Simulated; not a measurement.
```xyz
24
Lattice="5.1309 0.0000 0.0000 -2.5655 4.4435 0.0000 0.0000 0.0000 14.2216" Properties=species:S:1:pos:R:3 pbc="T T T"
Ti    1.6969    2.9346    3.6313
Ti    1.6971    2.9389   13.1022
Ti    0.8735    4.4167    5.8549
Ti    1.6963    2.9917    8.3667
Ti    0.8688    1.5043    1.1194
Ti    3.3938    0.0003    1.1194
Ti    1.7372    0.0003   13.1022
Ti    3.4340    2.9346   10.5902
Ti   -1.6963    2.9917    5.8549
Ti    4.2584    1.5067    3.6313
Ti    1.7411    0.0023    3.6313
Ti   -0.8227    1.4787    8.3667
Ti    3.3898    0.0023   10.5902
Ti    4.2621    1.5043   13.1022
Ti    3.4338    2.9389    1.1194
Ti    0.8725    1.5067   10.5902
Ti   -0.8735    4.4167    8.3667
Ti    0.8227    1.4787    5.8549
O     0.0000    2.9624    2.3720
O     2.5655    1.4812   11.8477
O     2.5655    1.4812    2.3739
O     0.0000    2.9624   11.8495
O     0.0000    0.0000    7.1108
O     0.0000    2.9624    7.1108
```

Space group P312; a structure from a database of computed crystals, not necessarily the ambient phase; computed without spin polarisation.

Method: DFT r2SCAN, scalar-relativistic, plane waves, PAW.

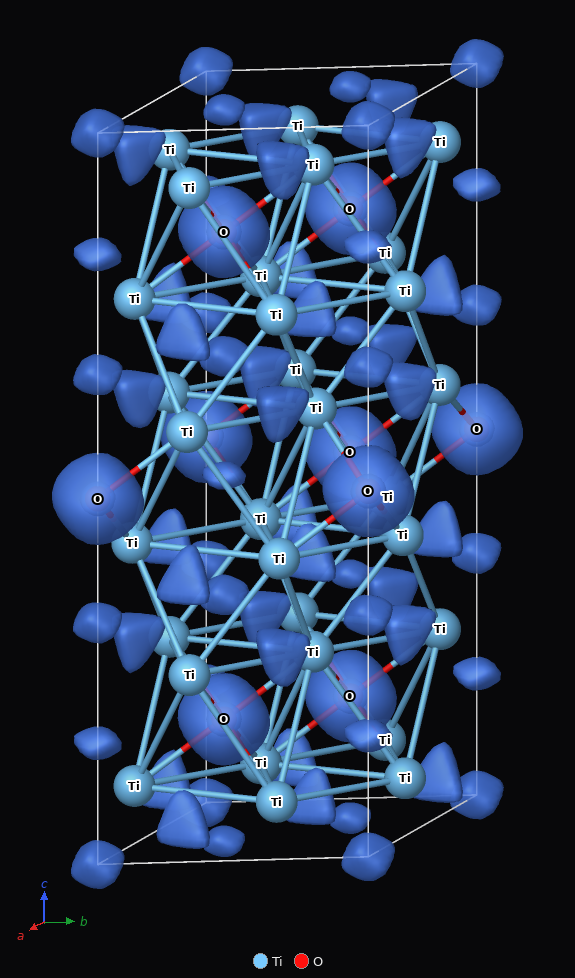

Ti$_{3}$O. Isosurface of the electron localisation function at 0.65 (blue), seen slightly off an axis. Only the valence region is drawn (cores and ρ < 0.01 e/Å³ removed). Sticks mark near contacts.

In a PAW calculation such maps are meaningful between the atoms, not at the nuclei.

Question: Where are the electrons localised?

Answer: The surface consists of six regions wrapped around O (the valence shell of each) and 30 pockets between the atoms, centred on no nucleus (multi-centre or interstitial), counted in one cell of 24 atoms. Regions shared between cells count once.

Values along the shortest contacts:
Ti–O (2.11 Å): the ELF peaks at about 0.80 in the valence shell of O, 0.6 Å from its nucleus, and is about 0.10 at the midpoint: no localised pair shows between them. Ti–Ti (2.79 Å): the ELF is about 0.30 at the midpoint (no shared electron pair shows on this line).

Question: Metal or insulator at this level of theory?

Answer: It has no gap at the Fermi level in this calculation; for some compounds with open d or f shells that is a failure of the functional, or of the magnetic order tried, and not a property.
